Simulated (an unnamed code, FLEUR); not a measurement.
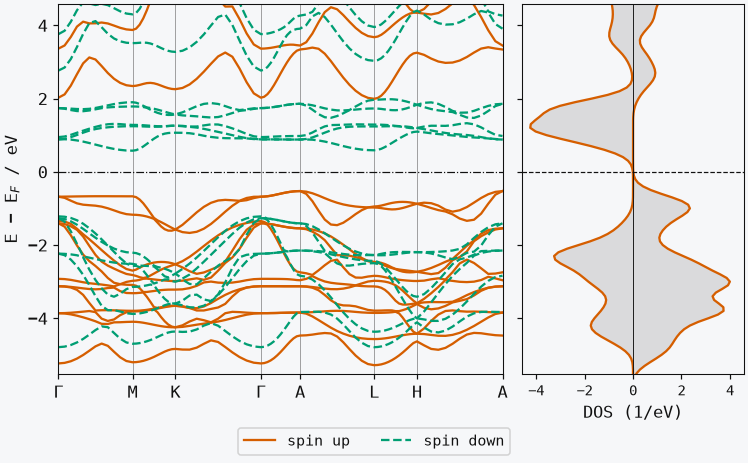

Band structure and density of states. Energies are counted from the Fermi level. The path runs straight from each named point to the next. Spin-down states are drawn negative. The DOS curve is built from the levels of the k mesh with Gaussians 0.55 eV wide, which also blur the band edges; ripples of that width can come from the mesh.

> Which system does the plot belong to?
A. SnSe, space group Pnma, 8 atoms in the cell (a = 11.42 Å, b = 4.19 Å, c = 4.46 Å, α = 90.00°, β = 90.00°, γ = 90.00°); LDA (Moruzzi-Janak-Williams)
B. Mo2N, space group I4_1/amd, 6 atoms in the primitive cell (a = 4.200 Å, c = 8.000 Å (tetragonal axes)); PBE
C. CdI2-type MnI2, space group P-3m1, 3 atoms in the cell (a = 4.160 Å, c = 6.820 Å (hexagonal axes)); PBEsol

C. The bands leave a gap. The gap along this path is 1.10 eV and indirect, from the valence-band top at A to the conduction-band bottom at M; the smallest direct gap within one spin is 2.10 eV, at Γ. The top filled level has spin up and the bottom empty one spin down. A hexagonal (primitive) lattice: the path Γ–M–K–Γ–A–L–H–A runs through the special points of its Brillouin zone. The two spin channels differ: the cell has a net moment of 5.0 μB, with spin up in the majority.

Level of theory: PBEsol, all-electron LAPW, collinear spin, ferromagnetic start, no spin-orbit coupling, 7×7×4 k mesh; code unnamed.

The run ends ferromagnetic, with 5.00 μB a cell. The cell's inner coordinates are idealised or old. Spin-orbit coupling is left out, which matters for I. The magnetic state is the one that this start led to; another may lie lower. LDA, GGA and most meta-GGA functionals understate gaps.

Run times on Arm Neoverse V1: PBEsol band structure in the unnamed code (3 atoms), 22 s on 4 threads; PBE band structure in the unnamed code (6 atoms), 52 s on 2 threads. Each time covers all that its run computed. The hosts were shared, and the unnamed code was a development build.
